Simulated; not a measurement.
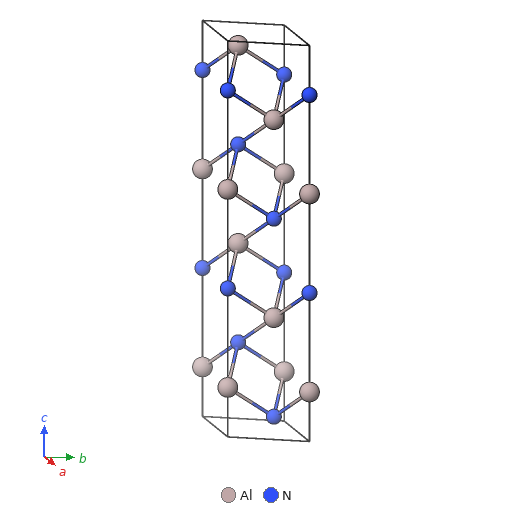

System: AlN, space group Fm-3m (No. 225). The picture shows the cell.

Starting cell:
```yaml
crystal:
  lattice:
    - [2.02262, -2.02262, 0.00000]
    - [2.02262, 0.00000, -2.02262]
    - [8.09048, 8.09048, 8.09048]
  atoms:
    - { symbol: Al, position: [0.66667, 0.66667, 0.29167] }
    - { symbol: Al, position: [0.00000, 0.00000, 0.12500] }
    - { symbol: Al, position: [0.33333, 0.33333, 0.45833] }
    - { symbol: Al, position: [0.66667, 0.66667, 0.79167] }
    - { symbol: Al, position: [0.00000, 0.00000, 0.62500] }
    - { symbol: Al, position: [0.33333, 0.33333, 0.95833] }
    - { symbol: N, position: [0.00000, 0.00000, 0.37500] }
    - { symbol: N, position: [0.33333, 0.33333, 0.20833] }
    - { symbol: N, position: [0.66667, 0.66667, 0.54167] }
    - { symbol: N, position: [0.00000, 0.00000, 0.87500] }
    - { symbol: N, position: [0.33333, 0.33333, 0.70833] }
    - { symbol: N, position: [0.66667, 0.66667, 0.04167] }
```

Calculation: rigid slide of a crystal across a plane by tilting cell vector c, one fault a cell, unrelaxed, by plane-wave density functional theory with PAW datasets, free energies less that of the undisturbed cell; scalar-relativistic. Level: PBEsol, no spin polarisation.

wave cutoff 420 eV; k mesh 9×9×2; occupations Gaussian; smearing width 0.05 eV; k shift (0, 0, 0) (mesh steps); start relaxed; height of the cut 0 (fraction of cell vector c); slip vector (1, 0) (multiples of cell vectors a and b).

The points at slip 0.6, 0.7, 0.8 and 0.9 follow from computed ones by symmetry.

Describe the result: the fault energy and shear traction against slip. The slip takes the values 0.0, 0.1, 0.2, 0.3, 0.4, 0.5, 0.6, 0.7, 0.8, 0.9.

The highest fault energy among the points, a lower bound to the barrier to rigid slip along this vector, is 9420 mJ/m² at slip 0.5; no local minimum, hence no metastable fault, shows among the points. The shear traction goes from 0 GPa at slip 0.0 to −36 GPa at 0.9, not monotonically, with a high of 112 GPa at 0.3 and a low of −112 GPa at 0.7. The spacing at cut is 1.17 Å.

```
slip (fraction of the slip vector)  fault energy (mJ/m²)  shear traction (GPa)
                               0.0                   0.0                     0
                               0.1                 495.6                    36
                               0.2                2131.2                    79
                               0.3                4949.4                   112
                               0.4                8023.2                    90
                               0.5                9419.8                     0
                               0.6                8023.2                   -90
                               0.7                4949.4                  -112
                               0.8                2131.2                   -79
                               0.9                 495.6                   -36
```

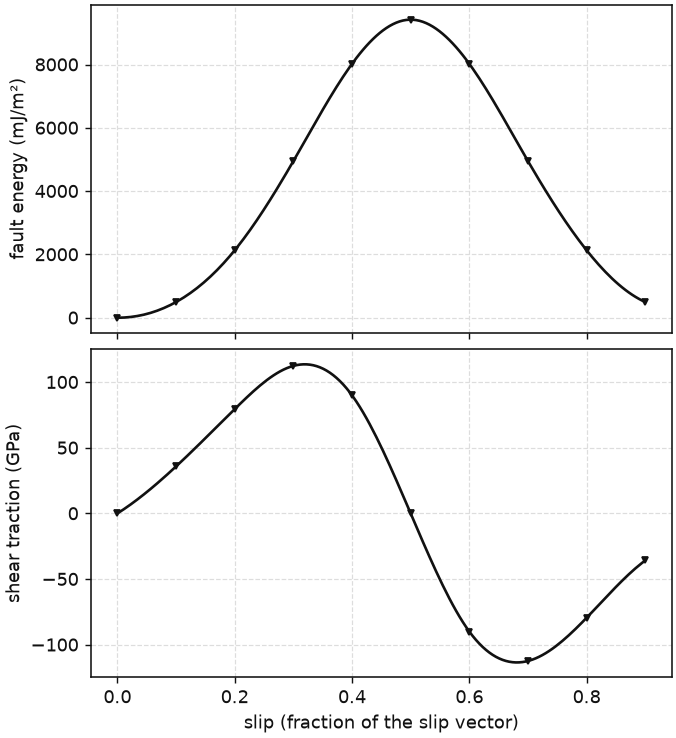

Keep in mind: odd k mesh can miss points on the zone edge.

Run times: 6 of the runs behind this (PBEsol single point; inputs of 12 atoms) needed 2.6 to 17 s of wall time each (median 13 s), on 2 threads of Arm Neoverse V2. Launch command: `dft run input.yaml --threads 2 --pin off --max-ram 5120MiB --backend cpu --events-out ev --progress --plain --runs-dir out`. The hosts were shared, and the program was a development build.
